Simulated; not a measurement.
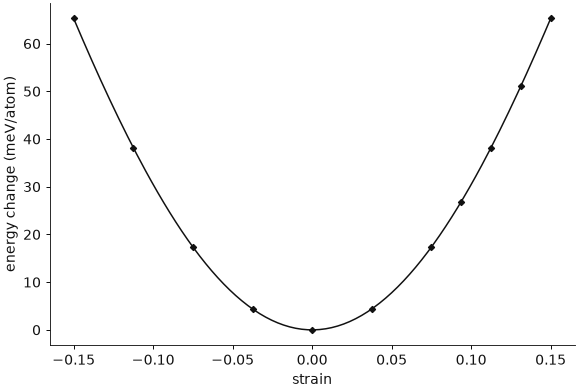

The plot gives the computed energy change against strain.

Calculation: homogeneous strain of a crystal along one Voigt pattern with engineering shear, fractional coordinates fixed, by plane-wave density functional theory with PAW datasets, free energies less that of the undisturbed cell; scalar-relativistic. Level: PBEsol, no spin polarisation.

**For which of these solids was it computed?**
A. Ti, Fm-3m (No. 225), 16.7 Å³/atom, strain pattern [0, 0, 0, 0, 1, 0]
B. Mo, P6/mmm (No. 191), 16.6 Å³/atom, strain pattern [1, 1, 0, 0, 0, 0]
C. W, Fm-3m (No. 225), 16.7 Å³/atom, strain pattern [0, 1, 0, 0, 0, 0]

A, Ti: energy change from 0.00 meV/atom to 65.28 meV/atom. The others give: W, energy change from −89 meV/atom to 183 meV/atom; Mo, energy change from 0 meV/atom to 733 meV/atom.

For Mo, limits of the calculation: reference crystal is not relaxed.

For W, limits of the calculation: reference crystal is not relaxed.

Cost: 27 of the runs behind this (PBEsol single point) needed 1.4 to 88 s of wall time each (median 11 s), on one thread of various AMD EPYC, Arm Neoverse and Intel Xeon processors. The hosts were shared, and the program was a development build.
